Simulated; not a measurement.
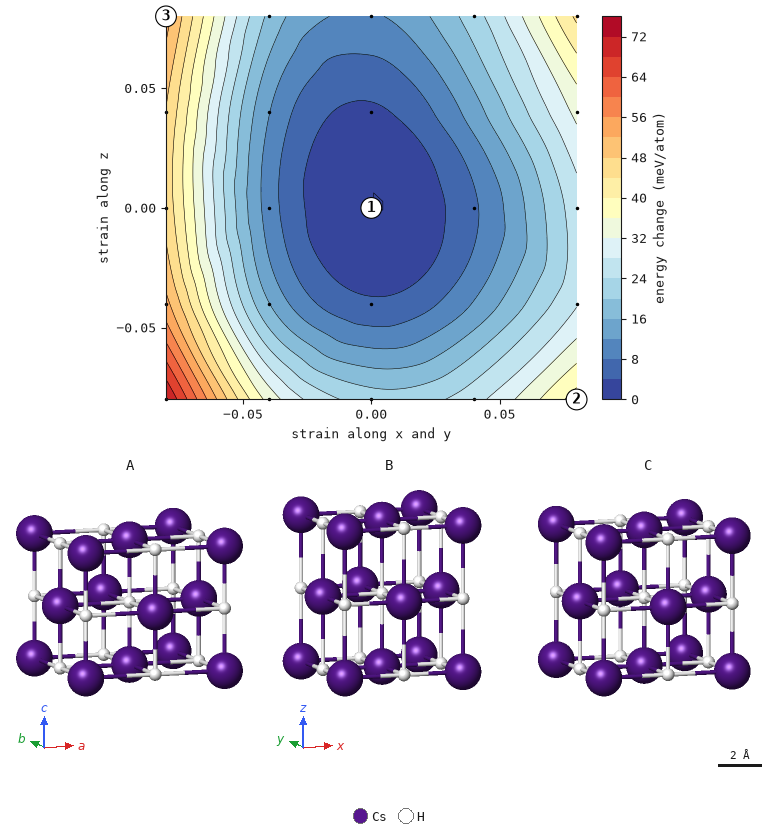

Energy scan for solid CsH (Fm-3m), in which the cell is strained equally along x and y and separately along z, with the atoms kept at their fractional coordinates. x, y and z are the Cartesian axes of the input. The map is interpolated between the computed points (dots). The frames are shuffled; each belongs to one numbered point. Style: ball-and-stick. Shown: the conventional cell (4 times the calculation's cell), slightly off an axis. Lengths and directions refer to the drawn axes.

Method: DFT r2SCAN, scalar-relativistic, plane waves, PAW. Set-up: plane-wave cutoff 500 eV; k-point mesh 6 × 6 × 6; occupations gaussian; smearing width 0.05 eV; no spin polarisation. Energies (free energies at the smearing named) are counted from the cell as listed in its source, which wasn't relaxed.

Which frame belongs to which numbered point?

Answer. Point 1 is frame C, at (0.000, 0.000) and 0.0 meV/atom; 2 is frame A, at (0.080, −0.080) and 41.8 meV/atom; 3 is frame B, at (−0.080, 0.080) and 53.6 meV/atom. In pairs of (strain along x and y; strain along z): the lowest computed point lies at (0.000, 0.000) (0.0 meV/atom), the highest at (−0.080, −0.080) (72.1 meV/atom). The valley is tilted: raising the in-plane strain is made harder by raising the strain along z. Over the ranges scanned the energy rises more along the first axis, the in-plane strain. The pressure runs from −1.4 GPa at (0.080, 0.080) to 3.9 GPa at (−0.080, −0.080).

Cost: 23 of the runs behind this (r2SCAN single point; inputs of 2 atoms) took 1.7 to 5.9 s of wall time each (median 3.2 s), on one thread of Arm Neoverse V1 (where recorded). Launch command of the longest: `dft run input.yaml --threads 1 --pin off --max-ram 2560MiB --backend cpu --events-out ev --progress --plain --runs-dir out`. Some hosts were shared, so the times are rough. The program was a development build.
